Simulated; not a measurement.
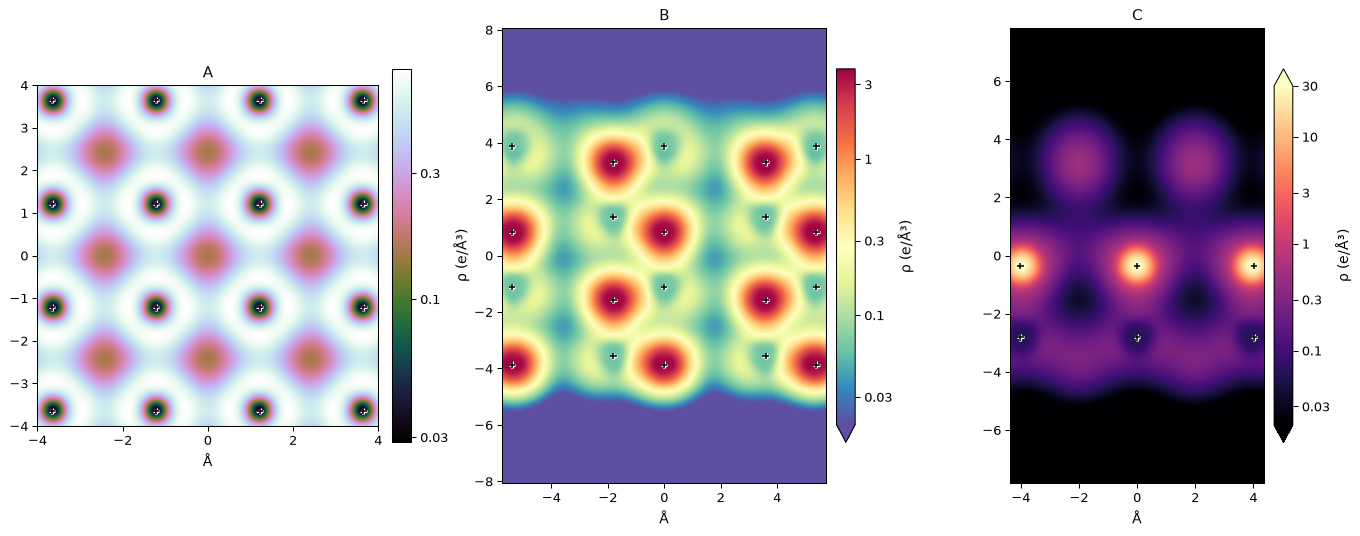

The valence pseudo-density of 3 systems, each on a plane through atoms (crosses mark nuclei in the plane).

Level of theory: DFT PBEsol, scalar-relativistic, plane waves, PAW.

System 1: P, the (001) plane of the conventional cell. Space group P4/mmm; a cell that goes back to a database of computed crystals (as listed there, or changed since), not necessarily the ambient phase; not relaxed (largest force 0.6 eV/Å); computed pressure about −3 GPa in this cell.

```yaml
crystal:
  lattice:
    - [2.43474, 0.00000, 0.00524]
    - [0.00000, 2.43463, 0.00000]
    - [-0.02304, 0.00000, 11.08589]
  atoms:
    - { symbol: P, position: [0.00000, 0.00000, 0.32426] }
    - { symbol: P, position: [0.99998, 0.00000, 0.89191] }
    - { symbol: P, position: [0.99996, 0.00000, 0.67574] }
    - { symbol: P, position: [0.99999, 0.00000, 0.10809] }
```

System 2: AlAs (slab), the (11̄0) plane of the calculation cell, a cut from vacuum to vacuum. Relaxed with some atoms or directions held in place (force components of up to 0.8 eV/Å remain).

```cif
data_structure
_symmetry_space_group_name_H-M 'P 1'
_symmetry_Int_Tables_number 1
_cell_length_a 4.0125
_cell_length_b 4.0125
_cell_length_c 24.3715
_cell_angle_alpha 90.000
_cell_angle_beta 90.000
_cell_angle_gamma 120.000
_cell_volume 339.82
loop_
_atom_site_label
_atom_site_type_symbol
_atom_site_fract_x
_atom_site_fract_y
_atom_site_fract_z
_atom_site_occupancy
As1 As 0.00000 0.00000 0.34877 1
Al1 Al 0.33333 0.66667 0.38237 1
As2 As 0.33333 0.66667 0.48320 1
Al2 Al 0.66667 0.33333 0.51336 1
As3 As 0.66667 0.33333 0.61913 1
Al3 Al 0.00000 0.00000 0.64672 1
```

System 3: AlN (slab), the (110) plane of the calculation cell, a cut from vacuum to vacuum. Not relaxed (largest force 1.1 eV/Å).

```cif
data_structure
_symmetry_space_group_name_H-M 'P 1'
_symmetry_Int_Tables_number 1
_cell_length_a 3.1137
_cell_length_b 3.1137
_cell_length_c 34.0006
_cell_angle_alpha 90.000
_cell_angle_beta 90.000
_cell_angle_gamma 120.000
_cell_volume 285.48
loop_
_atom_site_label
_atom_site_type_symbol
_atom_site_fract_x
_atom_site_fract_y
_atom_site_fract_z
_atom_site_occupancy
N1 N 0.66667 0.33333 0.22775 1
Al1 Al 0.33333 0.66667 0.23670 1
N2 N 0.33333 0.66667 0.29526 1
Al2 Al 0.66667 0.33333 0.30872 1
N3 N 0.66667 0.33333 0.36617 1
Al3 Al 0.33333 0.66667 0.38134 1
N4 N 0.33333 0.66667 0.43854 1
Al4 Al 0.66667 0.33333 0.45518 1
```

Which map belongs to which system?

Panel A is system 1, P: the plane holds P. Panel B is system 3, AlN: the plane holds N and Al. Al–N (1.82 Å): ρ is about 0.77 e/Å³ halfway. Panel C is system 2, AlAs: the plane holds Al and As. Al–As (2.46 Å): the density is about 0.44 e/Å³ at the midpoint.

Wall times: PBEsol single point (2 runs, 4 to 8 atoms), 6.5 to 48 s each on 2 to 4 threads; PBEsol relaxation (6 atoms), 37 s on 2 threads. They ran on AMD EPYC 7R43 (Zen 3) or Intel Xeon Platinum 8259CL (Skylake/Cascade Lake). Launch command of the longest: `dft run input.yaml --threads 2 --pin off --max-ram 5120MiB --backend cpu --events-out ev --progress --plain --runs-dir out`. Each time covers all that its run computed. The hosts were shared, and the program was a development build.
